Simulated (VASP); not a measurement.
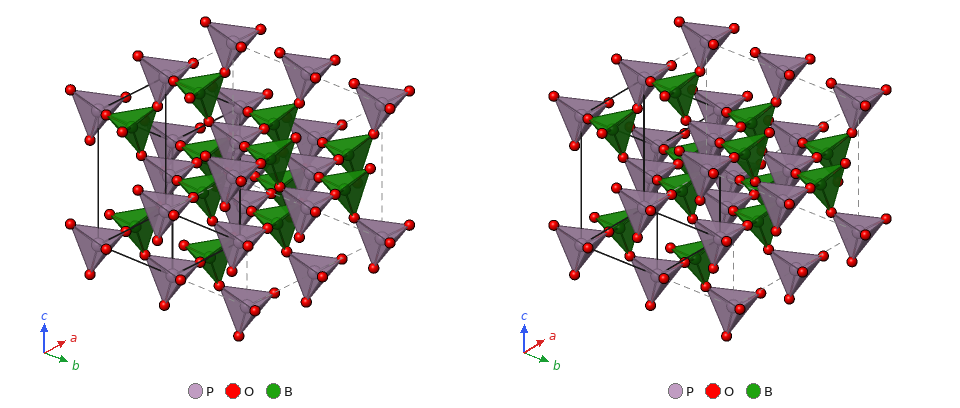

Polyhedra are drawn about B and P (bonds: B–O below 1.7 Å and O–P below 1.7 Å); other atoms are plain spheres. Two views of the same piece.

BPO₄ (space group I-4, No. 82). Coordinates: coordinates from a relaxation with VASP 6.6.1, VASP Kohn-Sham DFT of a periodic cell, BLYP, VASP PAW PBE potentials, recommended.

Sharing among the drawn polyhedra:

```
site       polyhedron  corner-sharing neighbours  edge-sharing  face-sharing  bond (Å)
   B  BO4 tetrahedron                          4             0             0      1.48
   P  PO4 tetrahedron                          4             0             0      1.55
```

They form a three-dimensional framework of corner-sharing tetrahedra.

Cost: the BLYP cell relaxation behind this (6 atoms in its input) took 45 min of wall time on one MPI rank of Intel Xeon Platinum 8488C (Sapphire Rapids). The command was `mpirun -np 1 vasp_std > vasp.out`. The host was shared with other jobs.
